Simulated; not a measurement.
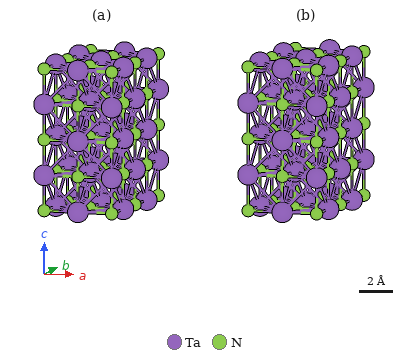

The structure of solid TaN (set up in Fm-3m) (coarse preliminary run) before (left) and after (right) a relaxation, at one scale.

Style: ball-and-stick. Shown: the conventional cell (4 times the calculation's cell), repeated 1 × 2 × 2 with one cell outlined, slightly off an axis. Lengths and directions refer to the drawn axes.

Computed with DFT PBE, scalar-relativistic, plane waves, PAW. Set-up: plane-wave cutoff 420 eV; k-point mesh 8 × 8 × 8; occupations gaussian; smearing width 0.1 eV; no spin polarisation; cell and atoms relaxed; force threshold 0.05 eV/Å; at most 80 steps.

### Describe what moved and what it gained.

The atoms keep their places relative to the cell (all moves are under 0.005 Å). Cell: a = b = c 4.358 → 4.418 Å (+1.4 %). Volume +4.2 %. Near-neighbour distances that change, for instance: Ta–Ta 3.082 → 3.124 Å, N–Ta 2.179 → 2.209 Å. The space group stays Fm-3m (No. 225). After 2 accepted moves (3 points after the start) the energy has fallen by 19.2 meV per atom. All forces vanish by symmetry, so only the cell relaxes. Pressure: 14.74 GPa at the start and −0.06 GPa at the end. The SCF was repeated once at an unchanged geometry on a basis and grid sized afresh for the cell, which shifted the energy by 1.8 meV per atom at most.

A run of the PBE cell relaxation behind this (2 atoms in its input) needed 1.7 s (wall time) on 2 threads of Arm Neoverse V2. The command was `dft run input.yaml --threads 2 --pin off --max-ram 5120MiB --backend cpu --events-out ev --progress --plain --runs-dir out`. The host was shared, and the program was a development build.
